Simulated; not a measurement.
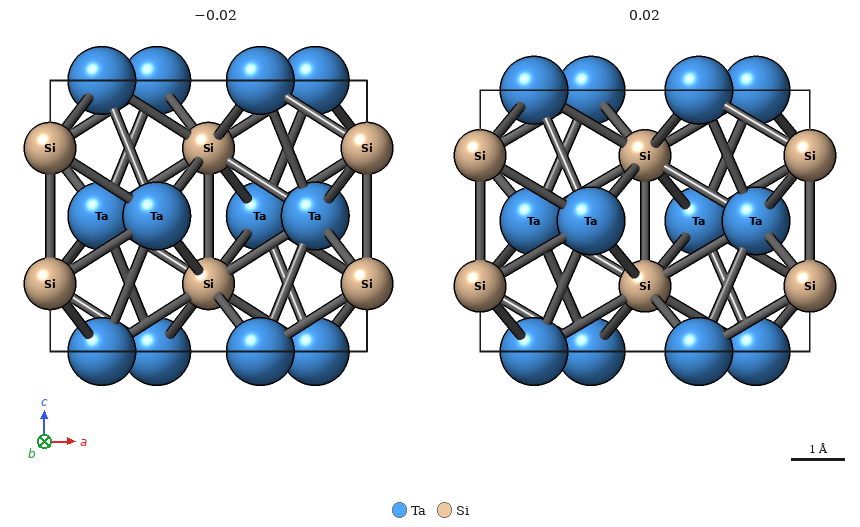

Solid Ta2Si (set up in I4/mcm), under biaxial strain in the a–b plane (c and atoms relaxed), with energies (extrapolated to zero smearing) counted from the relaxed crystal, which is the row at zero. The picture shows the first and the last member. Style: ball-and-stick. Shown: the cell of the calculation, along the b axis.

Computed with an electronic-structure code: DFT PBE, scalar-relativistic, plane waves, PAW. (plane-wave cutoff 420 eV; k-point mesh 6 × 6 × 8; occupations gaussian; smearing width 0.1 eV; no spin polarisation; force threshold 0.008 eV/Å)

```
strain  energy (meV/atom)  a (Å)  c (Å)
 −0.02              13.29  6.069  5.190
 −0.01                  ?      ?      ?
   0.0               0.00  6.193  5.083
  0.01               3.40  6.255  5.040
  0.02              14.41  6.317  5.004
```

### Estimate the missing row from the others, and compare with the calculation.

A parabola through three neighbouring rows (−0.02, 0.0, 0.01) gives, with Lagrange weights, (0.3333)(13.29) + (1.0000)(0.00) + (−0.3333)(3.40) = 3.30 meV/atom. The calculation gives 3.10 meV/atom (a = 6.131 Å, c = 5.137 Å). The estimate is 0.20 meV/atom too high. From the first member to the last: Ta–Ta 3.211 → 3.342 Å, Ta–Ta 2.805 → 2.921 Å, Si–Si 2.595 → 2.502 Å.

The whole series:

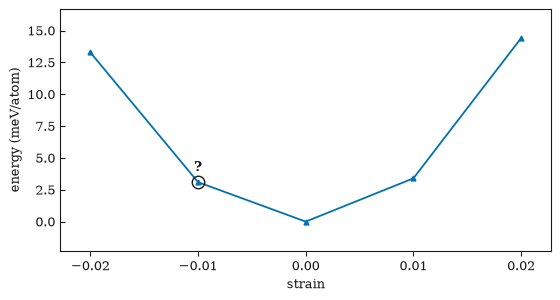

Wall times with 12 atoms in the input, where recorded: PBE single point, 48 s on one thread of Intel Xeon at 2.7 GHz; PBE cell relaxation (4 runs), 4.5 to 5.1 min each on one thread of AMD EPYC 7R43 (Zen 3). Launch command: `dft run input.yaml --threads 1 --pin off --max-ram 2560MiB --backend cpu --events-out ev --progress --plain --runs-dir out`. Each time covers all that its run computed. The hosts were shared with other jobs. The program was a development build.
